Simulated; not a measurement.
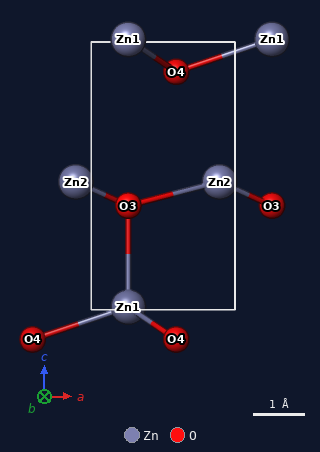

Solid ZnO (set up in P1), before the relaxation. Style: ball-and-stick. Shown: the cell of the calculation, along the b axis.

Level of theory: DFT PBE, scalar-relativistic, plane waves, PAW.

The input:
```yaml
crystal:
  lattice:
    - [3.2794753231, 0.0, 0.0]
    - [-1.6397376615, 2.8401089409, 0.0]
    - [0.0, 0.0, 5.2931304593]
  atoms:
    - { symbol: Zn, position: [0.2580538844, 0.6918638281, 0.0095693245] }
    - { symbol: Zn, position: [0.8925050136, 0.257741849, 0.4773027776] }
    - { symbol: O, position: [0.2580538844, 0.6918638281, 0.3886639489] }
    - { symbol: O, position: [0.5913872177, 0.3585304948, 0.8886639489] }
basis:
  ecutwfc: 420
kpoints:
  mp_grid: { grid: [12, 12, 6] }
hamiltonian:
  xc: pbe
scf:
  occupations: { method: gaussian, width: 0.05 }
output:
  forces: true
  stress: true
  eigenvalues: true
relax:
  adjacent_minimum: "off"
  f_tol: 0.01
  max_steps: 80
  cell: { stress_tol: 0.1 }
```

Launched with:
```bash
dft run input.yaml --threads 2 --pin off --max-ram 5120MiB --backend cpu --events-out ev --progress --plain --runs-dir out
```

Predict the outcome.

The largest move is that of Zn2, 0.90 Å roughly along [−3 1 0]. Largest moves by element: Zn 0.90 Å, O 0.30 Å. The cell stays as it was. Some distances before and after: Zn2–O3 3.088 → 1.999 Å, Zn2–O3 (another image) 1.406 → 1.999 Å, Zn2–O4 2.480 → 2.007 Å, Zn2–O3 (another image) 2.033 → 1.999 Å. New near contacts form, among them: Zn2–O3 (3.09 → 2.00 Å), Zn2–O4 (2.48 → 2.01 Å). Bond angles that change, for instance: Zn2–O3–Zn2 144.4° → 110.3°, O3–Zn2–O3 144.4° → 110.3°, Zn1–O3–Zn2 103.3° → 108.7°. The space group (tolerance 0.01 Å) goes from P1 (No. 1) to P6_3mc (No. 186). The energy falls by 1124 meV per atom in 7 accepted moves (8 points after the start). Largest force component: 21 eV/Å at the start, 0.00025 eV/Å at the end. Pressure: 33.81 GPa at the start and 0.02 GPa at the end. The SCF was repeated once at an unchanged geometry on a basis and grid sized afresh for the cell, which shifted the energy by less than 0.05 meV per atom at most.

The end point in the same view:

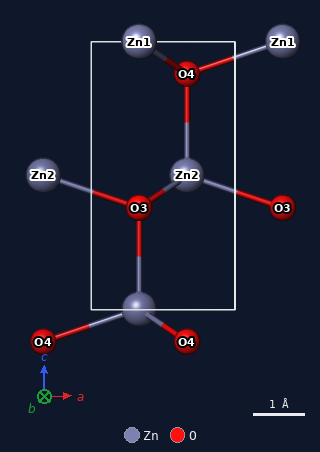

The PBE cell relaxation behind this (4 atoms in its input) needed 4 min of wall time on 2 threads of Arm Neoverse V2, with a peak memory of 0.74 GiB. The host was shared with other jobs. The program was a development build.
